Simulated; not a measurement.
Cell and atoms:

```
Ge Sb Te
1.0
     4.29487    0.00000    0.00000
    -2.14743    3.71946    0.00000
     0.00000    0.00000   23.58855
Ge Sb Te
1 4 7
Direct
  0.00000 0.00000 0.50000
  0.66667 0.33333 0.91597
  0.33333 0.66667 0.34430
  0.33333 0.66667 0.08403
  0.66667 0.33333 0.65570
  0.33333 0.66667 0.84264
  0.66667 0.33333 0.15736
  0.00000 0.00000 0.72882
  0.66667 0.33333 0.42917
  0.33333 0.66667 0.57083
  0.00000 0.00000 0.00000
  0.00000 0.00000 0.27118
```

Q: Interpret the file: composition, symmetry and coordination.

A: The material is GeSb₄Te₇. It belongs to space group P-3m1 (No. 164) and has a primitive hexagonal lattice. The cell has 12 atoms, namely 1 Ge, 4 Sb, 7 Te. Ge bonds to six Te in an octahedral arrangement at 2.99 Å. Sb is coordinated by six Te in an octahedral arrangement at 3.02 to 3.19 Å. Counting contacts within bonding distance, the coordination numbers are Te 3 to 6 (mean 4.3). The contacts within bonding distance build GeSb2Te4 and Sb2Te3 layers parallel to (001).

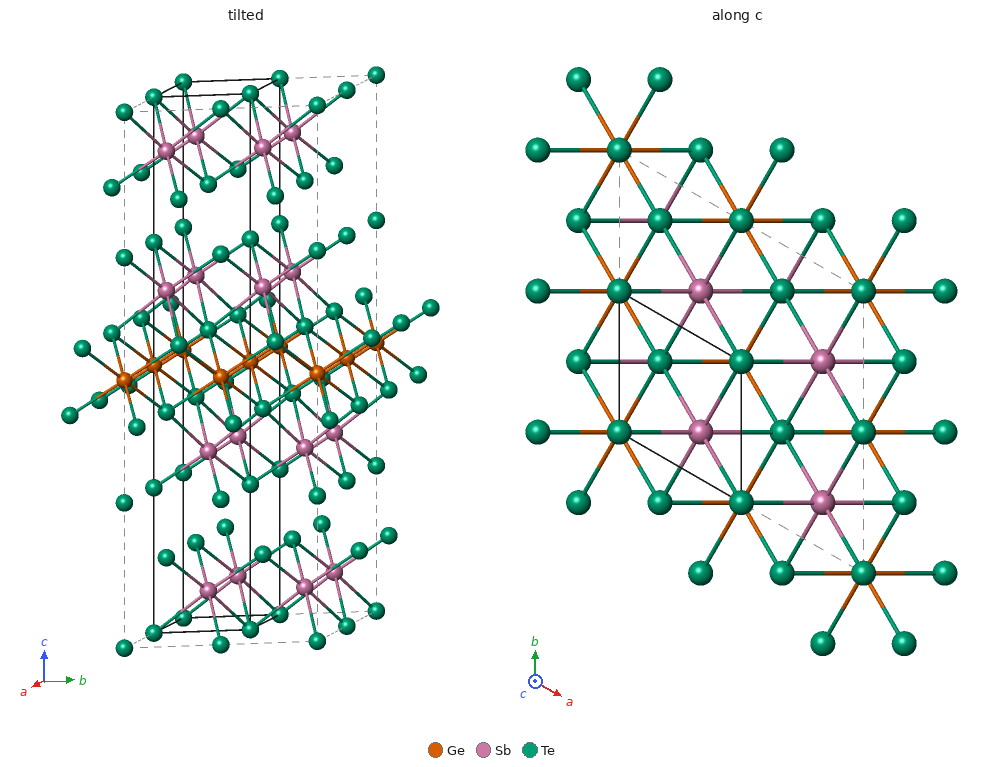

View slightly off an axis and along the c axis, drawn as a ball-and-stick model. The structure is repeated 2×2×1 times; solid lines mark one conventional unit cell. A few atoms beyond the faces are included. Colours: germanium orange, antimony pink, tellurium teal.

Its origin is a structure listed in the Materials Project. Earlier steps of the study, as a rule a relaxation of our own, may have changed the cell and positions, so they can lie some per cent off the listed ones. It was set up as input for a calculation with the program.

A run of the calculation behind this (12 atoms in its input) was stopped at its time limit after 12 min of wall time on 2 threads of Arm Neoverse V2, with a peak memory of 1.8 GiB. The command was `dft run input.yaml --threads 2 --pin off --max-ram 5120MiB --backend cpu --events-out ev --progress --plain --runs-dir out`. The host was shared with other jobs. The program was a development build.
